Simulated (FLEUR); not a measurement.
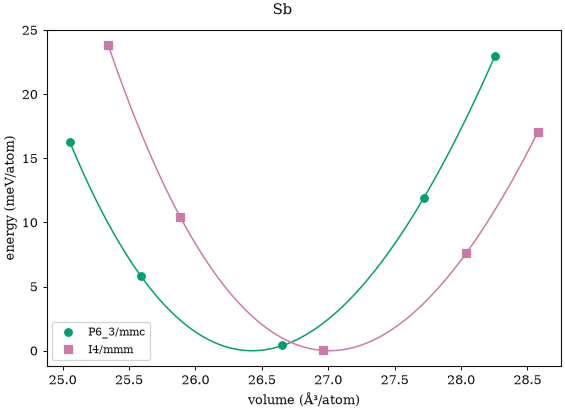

Plotted: energy against volume, with one curve for each structure, for Sb. Each energy curve has its own zero, so the curves don't rank the structures.

How it was computed, with FLEUR MaX-R8.1 (later development tree): all-electron LAPW DFT, no spin polarisation; energies at scaled volumes of the given cell, shape and fractions fixed, counted from the fit's minimum, third-order Birch-Murnaghan fit. Level: SCAN.

occupations Fermi–Dirac; smearing width 0.05 eV; potentials all electron.

Settings that differ: P6_3/mmc: k mesh 9×9×5; I4/mmm: k mesh 12×12×12.

Order the curves by fitted equilibrium volume, smallest first.

Answer. P6_3/mmc 26.427, I4/mmm 27.008 Å³/atom.

Note: the atomic fractions, and in a volume scan the shape, are frozen while scaling, which makes layered, chain and framework solids too stiff.

The computed values:

P6_3/mmc:
```csv
volume (Å³/atom),energy (meV/atom)
25.05,16.26
25.59,5.82
26.65,0.42
27.72,11.90
28.25,22.94
```

I4/mmm:
```csv
volume (Å³/atom),energy (meV/atom)
25.34,23.81
25.88,10.46
26.96,0.02
28.04,7.62
28.58,17.07
```
